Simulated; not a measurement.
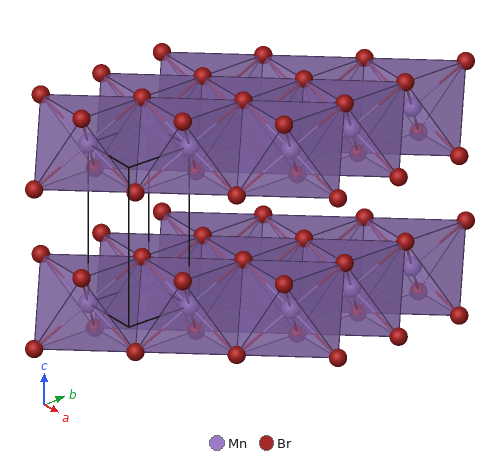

Polyhedra are drawn about Mn (bonds: Br–Mn below 3 Å); other atoms are plain spheres.

MnBr2 (space group P-3m1, No. 164). Coordinates: a calculation's input that goes back to an entry of the Crystallography Open Database (an earlier step may have relaxed or displaced it).

> What figure surrounds each Mn atom, and what does it share with the other drawn polyhedra?

Mn: MnBr6 octahedron, sharing edges with six neighbours.

> What is the connectivity of the polyhedra: isolated, groups, chains, layers or framework?

They form layers of edge-sharing octahedra parallel to (001).

> How far apart are the centres of linked polyhedra?

Centre to centre across a shared edge: 3.82 Å.

The run behind this (3 atoms in its input) took 2.1 min on one thread (processor not recorded). The program was a development build.
